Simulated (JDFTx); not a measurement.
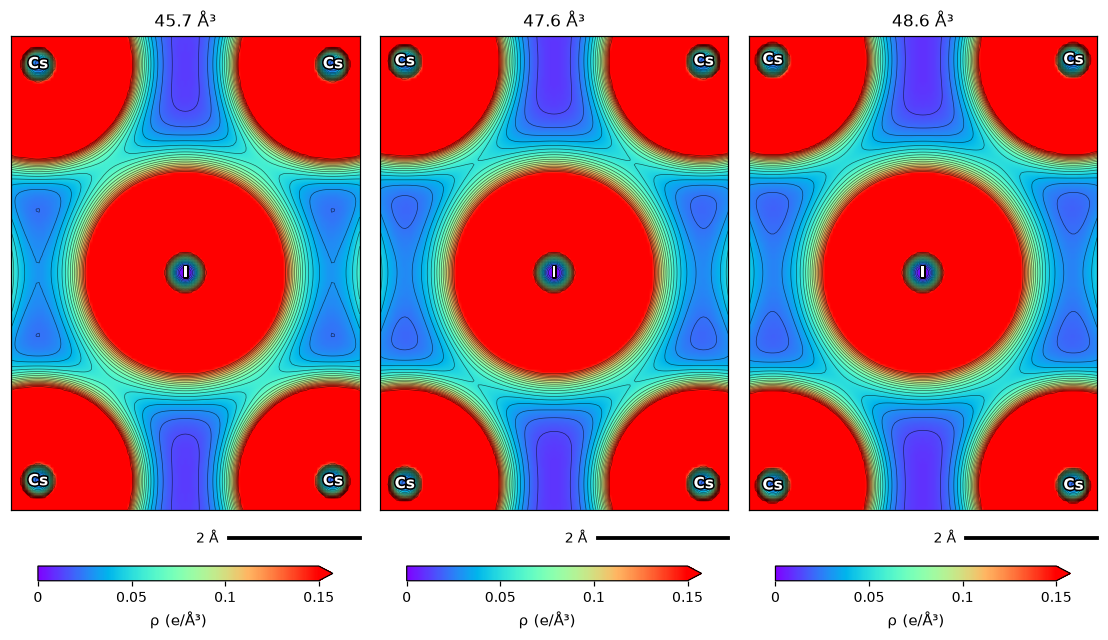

CsI. The valence charge density (pseudo) of cells scaled evenly to different volumes (given per atom above each panel), on the (011) plane of each (indices in the axes of the cell below), at one length scale and on one colour scale.

Theory: JDFTx 1.7.0 (patched build), Kohn-Sham DFT of a periodic cell, RPBE, PseudoDojo-SR-PBE-0.5-standard.

The density is the valence pseudo-density of a pseudopotential calculation; it isn't the true density close to the nuclei.

The largest cell:

```
Cs I
1.0
     4.62680    0.00000    0.00000
     0.00000    4.62680    0.00000
     0.00000    0.00000    4.62680
Cs I
1 1
Direct
  0.00000 0.00000 0.00000
  0.50000 0.50000 0.50000
```

| volume (Å³/atom) | Cs–I contact in the plane (Å) | ρ at its midpoint (e/Å³) | pressure (GPa) | gap on the mesh (eV) | 
| --- | --- | --- | --- | --- |
| 45.71 | 3.901 | 0.060 | 2.7 | 4.30 | 
| 46.67 | 3.928 | ? | ? | ? | 
| 47.62 | 3.955 | 0.055 | 2.0 | 4.16 | 
| 48.57 | 3.981 | 0.053 | 1.7 | 4.10 | 
| 49.52 | 4.007 | 0.050 | 1.4 | 4.04 | 

Estimate the missing row, and compare with the calculation.

Over the known rows ln ρ falls by 1.68 per Å of Cs–I distance (a least-squares line), which gives 0.057 e/Å³ at 3.928 Å; the calculation gives 0.058 e/Å³. For the pressure, a straight line in volume between the neighbouring rows gives 2.3 GPa; the calculation gives 2.3. For the gap on the mesh, a straight line in volume between the neighbouring rows gives 4.23 eV; the calculation gives 4.23.

Time and hardware: 5 timed runs behind this (RPBE equation of state; inputs of 2 atoms) needed 3.3 to 3.7 min of wall time each (median 3.4 min), on one thread of Arm Neoverse V1. Launch command: `jdftx -c 1 -i CsI.in -o CsI.out`. The hosts were shared with other jobs.
